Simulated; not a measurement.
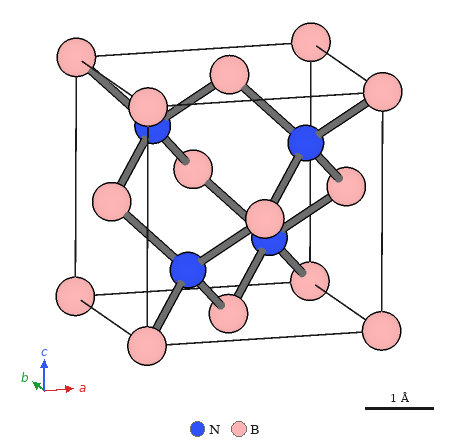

We look at a ball-and-stick model of the crystal slightly off an axis. The drawn cell (a repeat of the simulation cell) is outlined; an atom on or near a face, edge or corner is repeated at each equivalent position.

BN, a = 3.63 Å, b = 3.63 Å, c = 3.63 Å, α = 90.86°, β = 90.00°, γ = 90.00°.

Theory: DFT PBE, scalar-relativistic, plane waves, PAW. Numerical settings: an energy cutoff of 420 eV, k-points about 0.25 Å⁻¹ apart, Gaussian smearing of 0.05 eV, no spin polarisation.

**Metal or not?**

An insulator at this level, with a gap of 4.42 eV on the k-mesh (the true edges may lie between mesh points, so the gap can be somewhat smaller).

**Under what pressure is the structure?**

The computed pressure is -0.3 GPa (stretched: it would shrink). The stress isn't hydrostatic: its largest component is 6.6 GPa in size.

The initial geometry was a structure listed in the Materials Project. The cell was then strained or its atoms displaced on purpose. It was the input of a calculation with the program.

Timing: the PBE single point behind this (2 atoms in its input) needed 2.9 s of wall time on one thread of Intel Xeon Platinum 8259CL (Skylake/Cascade Lake), with a peak memory of 0.37 GiB. The host was shared, and the program was a development build.
